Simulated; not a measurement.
W3O

```
CELL_PARAMETERS angstrom
4.77700 -4.77700 0.00000
4.88570 4.88570 0.00000
0.00000 0.00000 4.83135
ATOMIC_POSITIONS crystal
W 0.62500 0.37500 0.00000
W 0.12500 0.87500 0.00000
W 0.50000 0.00000 0.75000
W 0.00000 0.50000 0.75000
W 0.37500 0.37500 0.50000
W 0.87500 0.87500 0.50000
W 0.87500 0.12500 0.00000
W 0.37500 0.62500 0.00000
W 0.50000 0.00000 0.25000
W 0.00000 0.50000 0.25000
W 0.12500 0.12500 0.50000
W 0.62500 0.62500 0.50000
O 0.75000 0.25000 0.50000
O 0.25000 0.75000 0.50000
O 0.25000 0.25000 0.00000
O 0.75000 0.75000 0.00000
```

Space group Cccm; a structure from a database of computed crystals, not necessarily the ambient phase; changed on purpose from its base cell (strain +0.0225 x Voigt [0, 0, 0, 0, 0, 1], atoms carried along).

All numbers below come from DFT PBEsol, scalar-relativistic, plane waves, PAW.

Q: Predict the valence pseudo-density and electron localisation function between the atoms.

A: W–W (2.42 Å): ρ is about 0.73 e/Å³ halfway; the ELF is about 0.40 at the midpoint.
W–O (2.70 Å): the density is about 0.22 e/Å³ at the midpoint; the ELF is about 0.10 at the midpoint (no localised pair shows between them).
W–O (2.70 Å): ρ at the midpoint is about 0.22 e/Å³; the ELF is about 0.10 at the midpoint (no localised pair shows between them).

Q: Does the calculation give a band gap?

A: It has no gap at the Fermi level in this calculation; for some compounds with open d or f shells that is a failure of the functional, or of the magnetic order tried, and not a property.

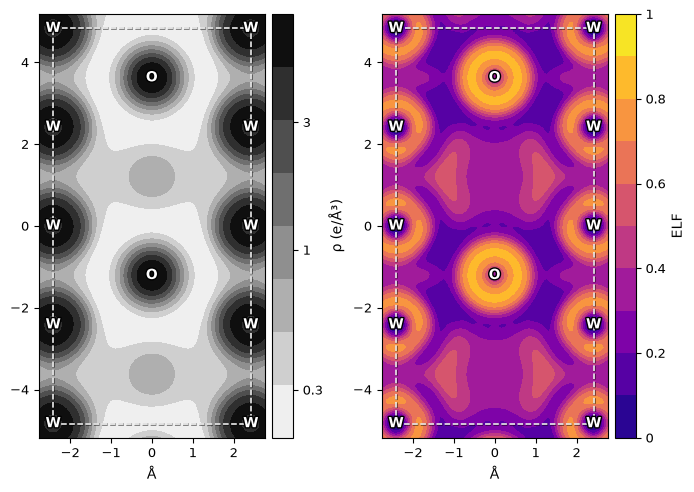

Computed valence pseudo-density and electron localisation function on the (11̄0) plane of the conventional cell, in this order. 

The density is the valence pseudo-density of a PAW calculation; it isn't the true density close to the nuclei.

Time and hardware: the PBEsol single point behind this (8 atoms in its input) took 49 s (wall time) on 2 threads of Intel Xeon at 2.5 GHz (Skylake/Cascade Lake), with a peak memory of 0.74 GiB. The command was `dft run input.yaml --threads 2 --pin off --max-ram 5120MiB --backend cpu --events-out ev --progress --plain --runs-dir out`. The host was shared, so the time is rough. The program was a development build.
